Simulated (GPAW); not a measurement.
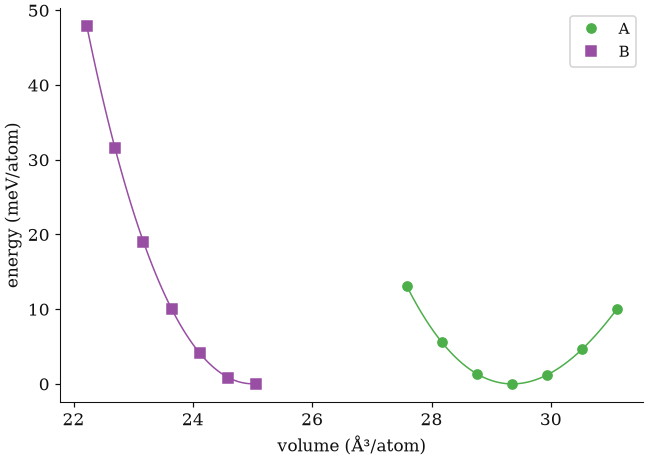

The figure compares two calculations of the energy against volume, each curve from its own zero. The first is for AgI, space group Fm-3m (No. 225).

The cell holds 2 atoms.

How it was computed, with GPAW 26.7.0: PAW DFT in plane waves, on a grid or in atomic orbitals, no spin polarisation; energies at scaled volumes of the given cell, shape and fractions fixed, counted from the fit's minimum, third-order Birch-Murnaghan fit. Level: PBE.

- k mesh: 8×8×8
- occupations: Fermi–Dirac
- smearing width: 0.05 eV
- potentials: GPAW PAW data sets (gpaw data 1.2.1)
- wave cutoff: 600 eV
- program settings: basis pw

In the second, I is replaced by Br on all its sites, which gives AgBr in the same structure.

**Which of A and B is the second calculation, and what did the change do?**

B. The equilibrium volume falls from 29.35 to 25.00 Å³/atom (−15 %) and the bulk modulus rises from 34.6 to 38.6 GPa (+12 %).

For AgBr, limits of the calculation: the fit and the printed pressures don't fully agree, or the minimum lies near the end of the range.

V0 and the bulk modulus come from third-order Birch–Murnaghan fits.

Run times: of two timed runs behind this (PBE equation of state; inputs of 2 atoms), the shorter took 1.8 min of wall time and the longer 2.5 min, on one thread of Arm Neoverse V1 or Intel Xeon Platinum 8488C (Sapphire Rapids). The hosts were shared, so the times are rough.
